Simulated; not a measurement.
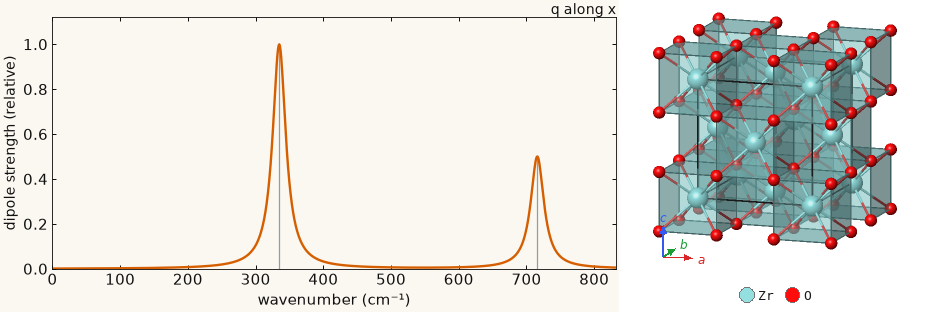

The picture above shows the polar optical modes, transverse and longitudinal, approaching the zone centre along x for ZrO₂, space group Fm-3m (No. 225). Lines are broadened by Lorentzians of 24 cm⁻¹ full width; the spectrum is scaled to its strongest line. The conventional cell is drawn beside the plot.

The given structure:
```
Zr O
1.0
     0.00000    2.46334    2.46334
     2.46334    0.00000    2.46334
     2.46334    2.46334    0.00000
Zr O
1 2
Direct
  0.00000 0.00000 0.00000
  0.25000 0.25000 0.25000
  0.75000 0.75000 0.75000
```

Calculation: optical phonons of an insulator on the approach to the zone centre along x, y and z with the field of polar modes, imaginary frequencies are negative; plane waves with PAW datasets. Level: PBEsol, no spin polarisation.

wave cutoff 420 eV; k mesh 8×8×8; occupations fixed; pressure 25 GPa.

Which of the stronger lines are transverse and which longitudinal?

The transverse (TO, twofold) lines lie at 334.9 and the longitudinal (LO) ones at 716.0 cm⁻¹, the same along x, y and z by the cubic symmetry.

The computed values:

| at | frequency (cm⁻¹) | degeneracy | dipole strength ((D/Å)²/amu) |
| --- | --- | --- | --- |
| x | 334.9 | 2 | 64.9 |
| x | 639.5 | 3 | 0 |
| x | 716.0 | 1 | 32.4 |

Run time: the PBEsol phonon run behind this took 25 s of wall time on one thread of Arm Neoverse V1, with a peak memory of 0.47 GiB. Command: `dft run input.yaml --threads 1 --pin off --max-ram 3072MiB --backend cpu --events-out ev --progress --plain --runs-dir out`. The host was shared, so the time is rough. The program was a development build.
